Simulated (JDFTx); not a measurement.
**A series of single points on AgO**

System: AgO (F-43m, 2 atoms in the cell).
Method: Kohn-Sham DFT of a periodic cell, PBE, PseudoDojo-SR-PBE-0.5-standard, no spin polarisation (JDFTx 1.7.0 (patched build)).

The 7 runs differ only in the geometry, by an even scaling of the cell at fixed fractional positions. The structure derives from an entry of the Crystallography Open Database.

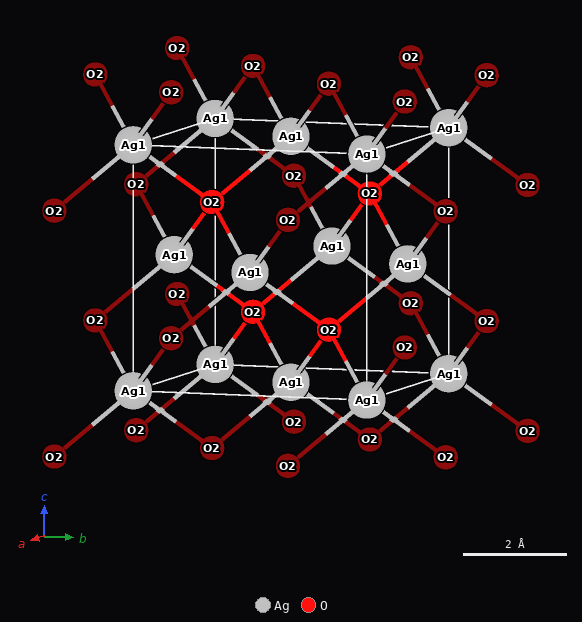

Figure 1. The structure of run 4 (ball-and-stick view of the cell 4 times as large as that of the calculation, set on its symmetry axes, seen slightly off an axis; neighbours outside the cell are drawn fainter; atoms are numbered from 1 in the order of the input).

**Input of run 4**
```
lattice \
    0.0000000000     4.5504605081     4.5504605081 \
    4.5504605081     0.0000000000     4.5504605081 \
    4.5504605081     4.5504605081     0.0000000000
coords-type Lattice
ion Ag     0.0000000000     0.0000000000     0.0000000000 1
ion O      0.7500000000     0.7500000000     0.7500000000 1

ion-species pseudo/Ag.upf
ion-species pseudo/O.upf
elec-cutoff 42
elec-ex-corr gga-PBE
kpoint-folding 10 10 10
elec-smearing Fermi 0.0018374661
elec-n-bands 19
electronic-SCF nIterations 100 energyDiffThreshold 1e-08
electronic-minimize nIterations 30 energyDiffThreshold 1e-7
forces-output-coords Cartesian

dump-name run.$VAR
dump End Ecomponents EigStats BandEigs Kpoints Forces Stress
```

Command:
```bash
jdftx -c 1 -i AgO.in -o AgO.out
```

Run 2 differs from it as follows:
```diff
-    0.0000000000     4.5504605081     4.5504605081 \
-    4.5504605081     0.0000000000     4.5504605081 \
-    4.5504605081     4.5504605081     0.0000000000
+    0.0000000000     4.4889602595     4.4889602595 \
+    4.4889602595     0.0000000000     4.4889602595 \
+    4.4889602595     4.4889602595     0.0000000000
```

**Results, with one run withheld**

| run | volume per atom (Å³) | free energy per atom, from the lowest run given (meV) | pressure (GPa) |
| --- | --- | --- | --- |
| 1 | 13.125 | 194.51 | 30.23 |
| 2 | 13.404 | ? | ? |
| 3 | 13.683 | 104.39 | 21.63 |
| 4 | 13.963 | 69.82 | 17.97 |
| 5 | 14.242 | 41.30 | 14.69 |
| 6 | 14.521 | 18.20 | 11.71 |
| 7 | 14.800 | 0.00 | 9.05 |

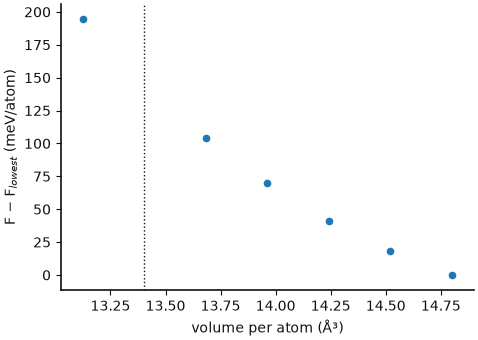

Figure 2. Free energy per atom of the runs given; the dotted line marks run 2.

What should run 2 give?

A cubic polynomial in V^(−2/3) (the Birch–Murnaghan form), fitted to the 6 runs given, misses them by at most 0.04 meV per atom. With x = V^(−2/3) − 0.17185 Å⁻², it reads F = 61.66 + 13089 x + 4.6884e+05 x² + 1.5721e+06 x³ (meV per atom). At run 2 it gives 145.69 meV per atom, and the run itself gives 145.72. The slope of the fit gives a pressure −dF/dV of 25.79 GPa there, and the run prints 25.70 GPa. The two needn't agree exactly: the fit is approximate, and the printed stress carries an error of its own. The fit has no minimum inside this range.

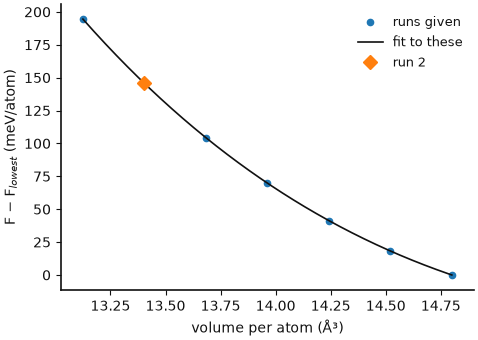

Figure 3. The fit and the withheld run.

**Some lines of the output (run 2)**
```
[...]
unit cell volume = 180.912
     Etot =     -163.3208468627899776
        F =     -163.3215339259453458
	HOMO-LUMO gap: +0.001818
	Optical gap  : +0.004308 at state 16 ( [ +0.000000 +0.200000 +0.300000 ] spin 0 )
```

Notes: The cell holds an odd number of electrons but the run has no spin polarisation.

Cost: 6 timed runs behind this (PBE equation of state; inputs of 2 atoms) took 64 to 69 s of wall time each (median 65 s), on one thread of Arm Neoverse V2. The hosts were shared with other jobs.
